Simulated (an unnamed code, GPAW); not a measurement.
Misses of the computed equilibrium volume against measured values for 10 crystals, in order of the measured value (10.13 to 34.16 Å³/atom). Calculated with the unnamed code, GPAW for static lattices; spin-orbit coupling is off unless named.

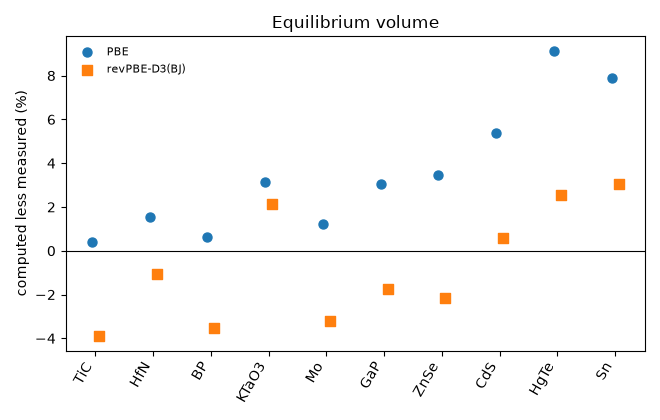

Question: Which level lies closest to the measurements, and where is the worst miss?

Answer: revPBE-D3(BJ) lies closest. Mean absolute errors: revPBE-D3(BJ) 2.4, PBE 3.6 %; mean signed errors: PBE +3.6, revPBE-D3(BJ) -0.7. The worst miss is PBE on HgTe (+9.1). Measured values are compiled from printed reference works.
